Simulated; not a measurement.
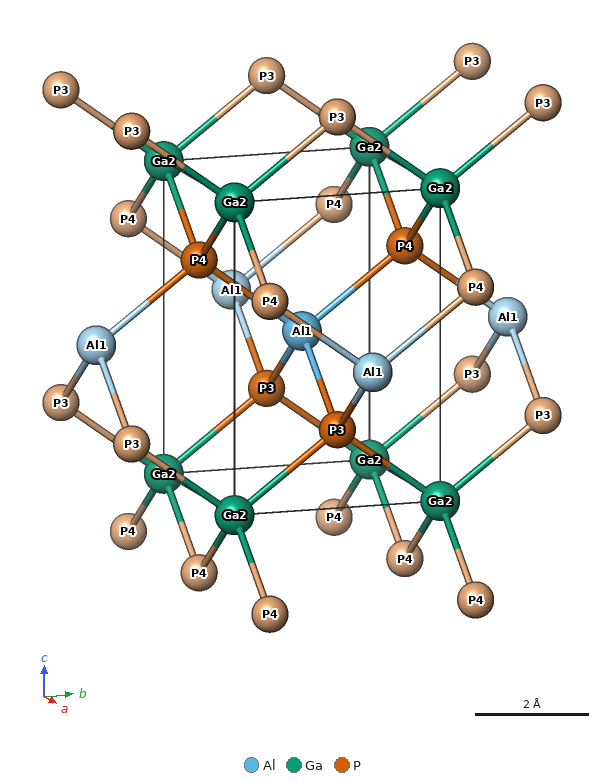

**Figure 1.** The structure (ball-and-stick view of the cell of the calculation, seen slightly off an axis; neighbours outside the cell are drawn fainter; atoms are numbered from 1 in the order of the input).

## Single-point calculation, with input and output: AlGaP₂

- system: AlGaP₂ (4 atoms in the cell)
- method: DFT, PBE, plane waves, PAW, no spin polarisation

The structure derives from a Materials Project entry. Some settings of this run were made unusual or wrong on purpose. Figures and captions count atoms from 1; the log counts them from 0 in places.

Input
```yaml
crystal:
  lattice:
    - [3.86549234, 0.0, 0.0]
    - [0.0, 3.86549234, 0.0]
    - [0.0, 0.0, 5.6738321224]
  atoms:
    - { symbol: Al, position: [0.5, 0.5, 0.5] }
    - { symbol: Ga, position: [0.0, 0.0, 0.0] }
    - { symbol: P, position: [0.0, 0.5, 0.2503912] }
    - { symbol: P, position: [0.5, 0.0, 0.7496088] }
basis:
  ecutwfc: 30
kpoints:
  mp_grid: { grid: [8, 8, 6] }
hamiltonian:
  xc: pbe
scf:
  occupations: { method: gaussian, width: 0.05 }
  max_iter: 75
output:
  forces: true
  eigenvalues: true
  stress: true
```

Launch command:
```bash
dft run input.yaml --threads 1 --pin off --max-ram 2560MiB --backend cpu --events-out ev --progress --plain --runs-dir out
```

Output
```
Warning: basis.ecutwfc = 30 eV is below the records' recommended 420 eV, and the density's cutoff is lower with it unless basis.ecutrho_ratio is high enough to keep the records' density cutoff: compare with a run at a higher cutoff
Engine: dft, x86_64-unknown-linux-gnu
Pseudopotentials: kind: paw
Pseudopotential: Al, paw, valence charge 3, recommended cutoff 420 eV (normal), Al.paw
Pseudopotential: Ga, paw, valence charge 13, recommended cutoff 420 eV (normal), Ga.paw
Pseudopotential: P, paw, valence charge 5, recommended cutoff 420 eV (normal), P.paw
Functional definition: PBE
  parameter kappa = 0.804
  parameter beta = 0.06672455060314922
  exchange = pbe_x(kappa = kappa, mu = beta*pi^2/3)
  correlation = pbe_c(beta = beta)
Crystal: 4 atoms, lattice volume = 84.779 Å³
Basis set: ecut = 30 eV, 37 PW (Γ), exchange–correlation on 16×16×24 points (8 copies of the dense FFT grid, shifted against one another)
Bands: 17, of which v1, the nominal top of the filled ones, is band 13 counted from 1 (12 counted from 0)
Symmetry: 8 space group operations
Space group: P-4m2 (ITA 115), of the structure as read, at distance tolerance 4.4e-5 Å
k-points: 60 of 384 (time reversal used)
Non-local potential: Al, projectors of the file, l = 0: 2, l = 1: 2, l = 2: 1
Non-local potential: Ga, projectors of the file, l = 0: 2, l = 1: 2, l = 2: 3, l = 3: 1
Non-local potential: P, projectors of the file, l = 0: 2, l = 1: 2, l = 2: 2
PAW form: soft (Blöchl's): semilocal exchange-correlation on the pseudo side does not see the compensation charge
PAW one-centre angular grid: Al, 110 points (default); XC on 64 Gauss nodes
PAW one-centre angular grid: Ga, 590 points (default); XC on 64 Gauss nodes
PAW one-centre angular grid: P, 110 points (default); XC on 64 Gauss nodes
Initial density: superposition of atomic densities (neutral atoms: chi_scale 0, normalization atom), corrected by the library's trained network
Initial wavefunctions: pseudopotential atomic-orbital guess
Functional: x = pbe(κ = 0.804, μ = 0.2195149727645171), c = pbe(β = 0.06672455060314922)
SCF iter   1: F=—  HF=-5497.437608 eV  |F-HF|=—  |Δ(HF+E_count)|=         —  Δρ=1.09e0  dr2=1.06e3  ethr=1.77e-3  ⟨swp⟩=1.0  Hψ=1916  notcnv=0
preconditioner: auto → LDOS  [insulator: Δε(μ)=0.071 eV  Ē_g=8.677 eV  σ=0.050 eV  W_gap=0.52  n_scr=16 (ndim 8)  ℏωp=20.6 eV  f_vac=0.310  D(μ)=2.30/eV (n_scr^D=16)  ε∞_Penn≈6.6  β→1.0]
SCF iter   2: F=—  HF=-4785.626776 eV  |F-HF|=—  |Δ(HF+E_count)|=    7.12e2  Δρ=1.35e-1  dr2=3.61e1  ethr=1.77e-3  ⟨swp⟩=4.3  Hψ=5194  notcnv=0  defer=19
SCF iter   3: F=—  HF=-4762.846655 eV  |F-HF|=—  |Δ(HF+E_count)|=    2.28e1  Δρ=2.50e-2  dr2=1.46e0  ethr=1.77e-3  ⟨swp⟩=3.1  Hψ=2704  notcnv=0  defer=12
SCF iter   4: F=—  HF=-4762.087579 eV  |F-HF|=—  |Δ(HF+E_count)|=   7.59e-1  Δρ=6.72e-3  dr2=1.46e-1  ethr=1.77e-3  ⟨swp⟩=2.1  Hψ=2095  notcnv=0  defer=11
SCF iter   5: F=—  HF=-4762.033030 eV  |F-HF|=—  |Δ(HF+E_count)|=   5.45e-2  Δρ=8.88e-4  dr2=1.17e-3  ethr=5.63e-4  ⟨swp⟩=2.4  Hψ=1731  notcnv=0  defer=11
SCF iter   6: F=—  HF=-4762.033124 eV  |F-HF|=—  |Δ(HF+E_count)|=   9.37e-5  Δρ=1.46e-4  dr2=4.22e-5  ethr=4.51e-6  ⟨swp⟩=2.1  Hψ=1474  notcnv=0  defer=9
SCF iter   7: F=—  HF=-4761.401157 eV  |F-HF|=—  |Δ(HF+E_count)|=   6.32e-1  Δρ=2.42e-4  dr2=1.17e-4  ethr=1.62e-7  ⟨swp⟩=3.1  Hψ=2200  notcnv=0  defer=9
SCF iter   8: F=—  HF=-4761.401127 eV  |F-HF|=—  |Δ(HF+E_count)|=   2.95e-5  Δρ=1.50e-4  dr2=4.44e-5  ethr=1.62e-7  ⟨swp⟩=2.1  Hψ=1258  notcnv=0  defer=9
SCF iter   9: F=—  HF=-4761.401110 eV  |F-HF|=—  |Δ(HF+E_count)|=   1.77e-5  Δρ=1.59e-5  dr2=6.06e-7  ethr=1.62e-7  ⟨swp⟩=2.0  Hψ=1486  notcnv=0  defer=9
SCF iter  10: F=—  HF=-4761.401110 eV  |F-HF|=—  |Δ(HF+E_count)|=   1.34e-7  Δρ=8.63e-6  dr2=1.55e-7  ethr=3.85e-10  ⟨swp⟩=6.6  Hψ=4624  notcnv=0
SCF iter  11: F=-4761.401110 eV  HF=-4761.401110 eV  |F-HF|=7.23e-9  |Δ(HF+E_count)|=   5.38e-8  Δρ=2.24e-6  dr2=9.93e-9  ethr=3.85e-10  ⟨swp⟩=3.4  Hψ=2681  notcnv=0
SCF 1 converged in 11 iterations: F = -4761.401110 eV  dr2 = 9.93e-9
  greatest PAW one-centre occupation: 0.962 electrons in one spin orbital (limit 2), on the P atom at site 2 (counted from 0), in its partial waves of l = 0
```

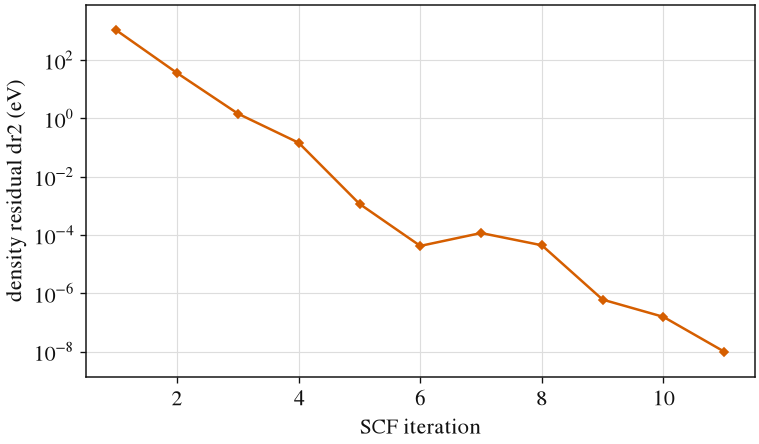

**Figure 2.** Convergence of the self-consistent field: density residual dr2 against the SCF iteration. The residual comes down, with one marked jump up, by a factor of about 3, at step 7.

```
SCF converged after 11 iterations
Free energy (F): -4761.401110 eV
Harris-Foulkes:  -4761.401110 eV  (|F-HF|=7.23e-9)
Internal energy: -4761.399176 eV  (E = F + TS)
E sigma→0 (E₀):  -4761.400143 eV
Entropy (-TS):   -0.001934 eV (-0.483 meV/atom)
Fermi energy:    12.299925 eV
--- Per-component energies (eV) ---
  E_band       = -59.004799
  E_kinetic    = 373.857543
  E_local      = -455.532725  (includes V_loc(G=0)·N_el)
  E_nonlocal   = 100.757143
  E_hartree    = 132.435857
  E_xc         = -323.450354
  E_vxc        = -326.429839  (∫ρ·V_xc dr)
  E_paw        = -3225.626878  (= ΣΔE_a)
  E_vpaw       = -23.772733  (= ΣTr[D̂ρ^β])
  E_aug_tail   = 7.242598  (compensation charges beyond the density's cutoff)
  E_ewald      = -1371.082361
  E_smearing   = -0.001934  (= −TS)
  E_closure    = 0.000000  (closes the sum)
  Σ components = -4761.401110   (vs F -4761.401110, Δ=0.00e0)
--- Forces (eV/Å), atoms counted from 1 ---
  atom   1  Al     0.00000000     0.00000000     0.00000000
  atom   2  Ga     0.00000000     0.00000000     0.00000000
  atom   3  P      0.00000000     0.00000000    10.16615027
  atom   4  P      0.00000000     0.00000000   -10.16615027
  max |Σ_I F_I| component: 1.28e-16 eV/Å
--- Stress (GPa, compression-positive) ---
     -640.290063       0.000000      -0.000000
        0.000000    -640.290063       0.000000
       -0.000000       0.000000    -623.268695
  P = ⅓ Tr σ = -634.6163 GPa (-6346.163 kbar)
--- Band table (eV; the first three rows and the last of 60) ---
  k-point 0: bands = ["-48.1554", "-19.5527", "-17.8561", "-17.8561", "-0.3542", "1.9381", "1.9381", "2.4470", "3.5885", "5.8368", "7.2216", "8.7084", "10.7645", "10.7645", "15.8092", "16.8424", "17.7783"]
  k-point 1: bands = ["-44.5244", "-16.7951", "-16.7951", "-14.2571", "-0.0300", "2.6732", "4.6300", "4.9620", "4.9620", "5.8920", "7.8485", "11.3923", "11.3923", "12.1518", "15.8097", "17.4147", "18.2993"]
  k-point 2: bands = ["-44.5317", "-16.7952", "-16.7952", "-14.2750", "0.2251", "2.4264", "4.6010", "4.7630", "4.7630", "6.0576", "7.7590", "11.6523", "11.6523", "12.8193", "15.9603", "17.4696", "17.6226"]
  k-point 59: bands = ["-42.7985", "-16.9590", "-16.9590", "-11.2121", "1.3839", "2.4075", "2.4075", "4.3360", "7.4668", "8.6816", "10.9103", "10.9103", "10.9595", "13.7345", "15.0416", "15.4425", "15.4425"]
```

Outcome

- outcome: converged
- space group (tolerance 0.01 Å): P-4m2 (115)
- electrons treated: 26
- free energy: −4761.4011 eV
- Fermi energy: 12.300 eV
- gap on the k-point mesh: none (metallic)
- pressure: −634.62 GPa
- largest force (length of the vector): 10.166 eV/Å
- hardware: 1 thread of Intel Xeon @ 2.50GHz (Skylake/Cascade Lake), 189 GiB of memory available, shared host
- wall time: 2.6 s
- peak memory: 0.28 GiB

Diagnosis

This input holds a deliberate fault: a cutoff far too low (`basis.ecutwfc`). The plane-wave basis is far from complete, so energies, forces and above all the stress are wrong. The program still converged, but the numbers can't be taken as results for the intended system. Warnings of the run: the cutoff is below the recommended one.
